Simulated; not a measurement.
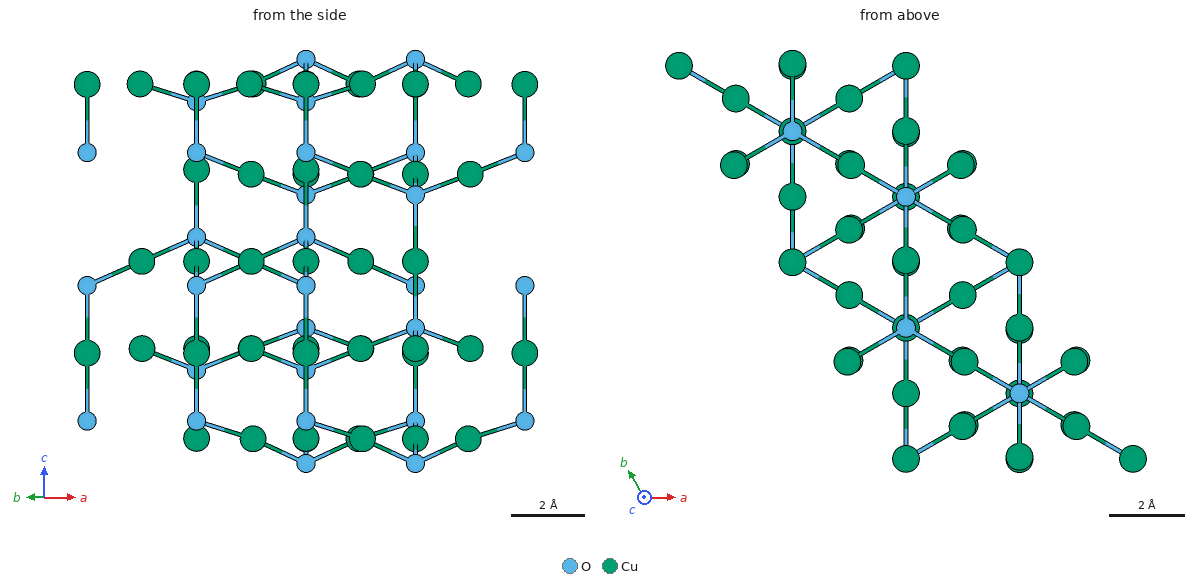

A ball-and-stick picture of a periodic slab, seen from the side and from above. The surface normal points up in side views; the vacuum is left out. 1×2 cells are drawn in the plane, with atoms at the edges repeated.

The cell holds 20 Cu, 10 O. The slab was cut from bulk Cu2O (Pn-3m).

What do the upper and lower surfaces expose?

The top face ends in O, the bottom face in O. The two faces are alike.

Estimate the thickness.

About 11 Å from the lowest to the highest atom.

Which lattice plane is parallel to the surface?

(1 1 1).

Method used: DFT PBE, scalar-relativistic, plane waves, PAW. It ran with wavefunction cutoff 420 eV, the zone sampled with 6×6×1 points, Gaussian smearing of 0.05 eV, no spin polarisation.

State the positions of the band edges relative to the top vacuum level.

The valence edge lies 4.74 eV below it (ionisation potential) and the conduction edge 4.29 eV (electron affinity). These are Kohn-Sham band edges, only estimates of the true removal and addition energies, and on cut faces they can belong to dangling-bond states in place of the bulk bands.

The initial geometry was a structure based on an entry of the Materials Project, from which, or from its relaxed cell, a slab was cut. The atoms were relaxed in a fixed cell with the program, DFT PBE, scalar-relativistic, plane waves, PAW.

The PBE relaxation behind this (30 atoms in its input) needed 2.7 min (wall time) on 8 threads of Arm Neoverse V2, with a peak memory of 5.9 GiB. Command: `dft run input.yaml --threads 8 --pin off --max-ram 20480MiB --backend cpu --events-out ev --progress --plain --runs-dir out`. The host was shared with other jobs. The program was a development build.
